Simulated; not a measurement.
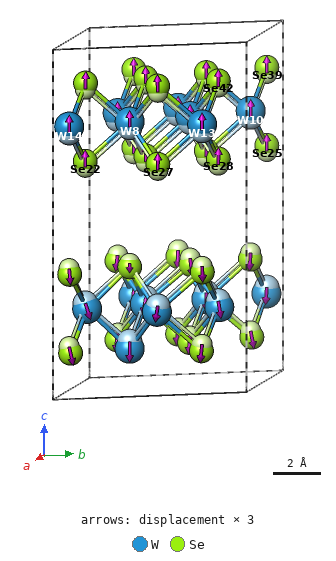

A relaxation of a defect cell of composition W₅Se₉. The starting structure is drawn faded, the final one solid; purple arrows show the displacements, magnified 3 times.

The picture is a ball-and-stick view of the cell of the calculation, seen slightly off an axis.

Case: W on a Se site (f), charge +0, atoms relaxed at the host's cell.

Level of theory: DFT PBE, scalar-relativistic, plane waves, PAW. Set-up: plane-wave cutoff 420 eV; k-point mesh 2 × 2 × 2; occupations gaussian; smearing width 0.01 eV; no spin polarisation; atoms relaxed in a fixed cell; force threshold 0.025 eV/Å; at most 45 steps.

### Describe the change and its energy.

The atom that moves furthest is a W atom (0.31 Å along −c). By element the largest moves are W 0.31 Å, Se 0.29 Å. The cell doesn't change. Near-neighbour distances that change, for instance: W–W 3.321 → 3.187 Å, Se–W 2.548 → 2.595 Å, Se–W 2.548 → 2.575 Å, W–W 2.548 → 2.533 Å. Bond angles that change, for instance: W–W–Se 82.4° → 87.5°, W–Se–W 81.3° → 77.0°, W–W–W 81.3° → 78.0°. The energy falls by 0.195 eV per cell of the calculation in 8 accepted moves (10 points after the start). The largest force component goes from 0.61 to 0.0023 eV/Å. The line search rejected the trial step at point 1 of the run, counted from 0. 1 step only repeated the SCF at the same geometry.

Timing: the PBE relaxation behind this (42 atoms in its input) needed 5.8 min of wall time on 4 threads of virtual AMD Turin (Zen 5), with a peak memory of 6.1 GiB. Command: `dft run input.yaml --threads 4 --pin off --max-ram 10240MiB --backend cpu --events-out ev --progress --plain --runs-dir out`. The machine was shared with other jobs. The program was a development build.
